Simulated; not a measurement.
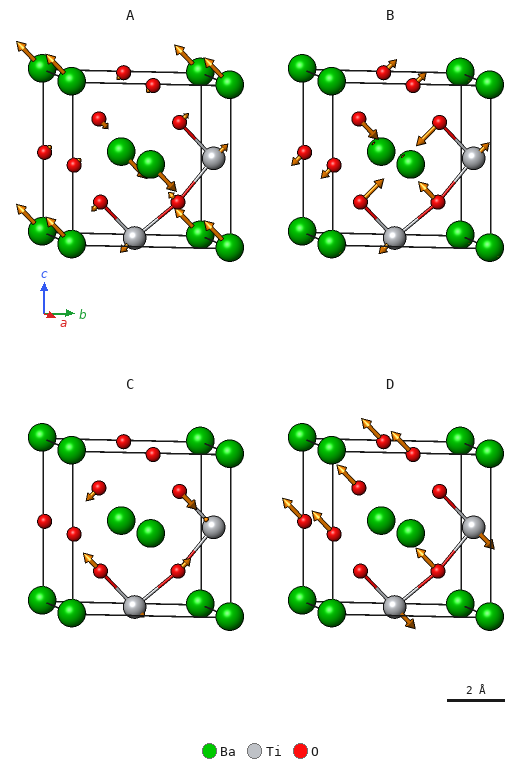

Four modes of crystalline BaTiO$_{3}$ at the zone centre of a doubled cell, in no order. The orange arrows are the displacements of the atoms (eigenvector over the root of the mass), of arbitrary overall length and sign. Style: ball-and-stick. Shown: the cell of the calculation, slightly off an axis. Only the shorter bonds are drawn.

Level of theory: DFT PBE, scalar-relativistic, plane waves, PAW. (plane-wave cutoff 420 eV; k-point mesh 8 × 6 × 6; occupations gaussian; smearing width 0.05 eV; no spin polarisation)

Frequencies are those without the non-analytic (LO–TO) term.

**Rank the modes by frequency, softest first.**

A (88 cm⁻¹), D (367 cm⁻¹), B (447 cm⁻¹), C (744 cm⁻¹). A, non-degenerate: Atoms of one kind move against one another, with no net shift of any sublattice; the kinetic energy is shared as Ba 92 %, Ti 6 %, O 2 %. D, non-degenerate: The Ba atoms hardly move; all motion is along [0 1 −1] of the drawn cell; the kinetic energy is shared as O 51 %, Ti 49 %. B, non-degenerate: Atoms of one kind move against one another, with no net shift of any sublattice; the kinetic energy is shared as O 73 %, Ti 26 %, Ba 1 %. C, non-degenerate: The Ba atoms hardly move; atoms of one kind move against one another, with no net shift of any sublattice; it stretches the shortest O–Ti bonds (1.81 Å); the kinetic energy is shared as O 86 %, Ti 14 %. Not drawn: 3 imaginary levels (129i cm⁻¹, 128i cm⁻¹, 65i cm⁻¹), so the structure is unstable.

Run time: the PBE phonon run behind this took 7.5 min of wall time on 2 threads of Arm Neoverse V2, with a peak memory of 0.85 GiB. Command: `dft run input.yaml --threads 2 --pin off --max-ram 5120MiB --backend cpu --events-out ev --progress --plain --runs-dir out`. The host was shared, so the time is rough. The program was a development build.
